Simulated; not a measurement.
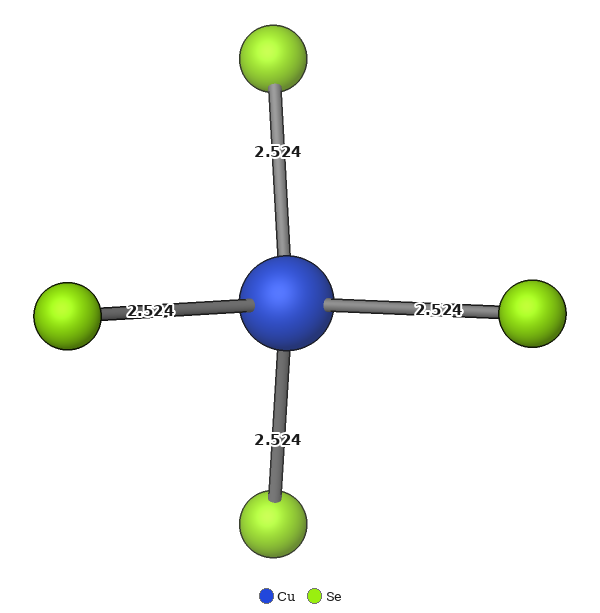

The surroundings of site Cu1 (at 0.000, 0.500, 0.250) in BaCu₂Se₂ (I4/mmm, No. 139), with bond lengths in Å.

Origin of the cell: the geometry relaxed with DFT, PBE, plane waves, PAW.

```yaml
crystal:
  lattice:
    - [4.06927, 0.00000, 0.00000]
    - [0.00000, 4.06927, 0.00000]
    - [0.00000, 0.00000, 13.18800]
  atoms:
    - { symbol: Ba, position: [0.00000, 0.00000, 0.00000] }
    - { symbol: Cu, position: [0.00000, 0.50000, 0.25000] }
    - { symbol: Cu, position: [0.50000, 0.00000, 0.25000] }
    - { symbol: Se, position: [0.00000, 0.00000, 0.36326] }
    - { symbol: Se, position: [0.50000, 0.50000, 0.13674] }
    - { symbol: Ba, position: [0.50000, 0.50000, 0.50000] }
    - { symbol: Cu, position: [0.50000, 0.00000, 0.75000] }
    - { symbol: Cu, position: [0.00000, 0.50000, 0.75000] }
    - { symbol: Se, position: [0.50000, 0.50000, 0.86326] }
    - { symbol: Se, position: [0.00000, 0.00000, 0.63674] }
```

Bond valence s = exp((R0 − d)/b), R0 fitted to published crystal structures with b = 0.37 Å; R0 in Å: Cu+–Se 1.987.

Q: Calculate the bond-valence sum of Cu1 from the bonds drawn.

A: 4 × 0.234 = 0.94 v.u., against a formal valence of 1: a close match.

Further R0 (Å): Ba2+–Se 2.855.

Q: And over the whole structure?

A:
```json
{"site": "Ba1", "x, y, z": "0.000, 0.000, 0.000", "formal valence": "+2", "bond-valence sum": "1.87", "difference": "-0.13"}
{"site": "Cu1", "x, y, z": "0.000, 0.500, 0.250", "formal valence": "+1", "bond-valence sum": "0.94", "difference": "-0.06"}
{"site": "Se1", "x, y, z": "0.000, 0.000, 0.363", "formal valence": "−2", "bond-valence sum": "1.87", "difference": "-0.13"}
```

These sums include all anions within 5 Å. The global instability index (root mean square of the differences over all atoms) is 0.11 v.u.: moderate strain, common in real structures. Cells relaxed with PBE tend to have slightly long bonds, which would lower such sums; a cell held at other lengths needn't follow.

Run time: the PBE relaxation behind this (5 atoms in its input) needed 38 s of wall time on 2 threads of AMD EPYC 7R13 (Zen 3), with a peak memory of 0.73 GiB. Launch command: `dft run input.yaml --threads 2 --pin off --max-ram 29491MiB --backend cpu --events-out ev --progress --plain --runs-dir out`. The host was shared, and the program was a development build.
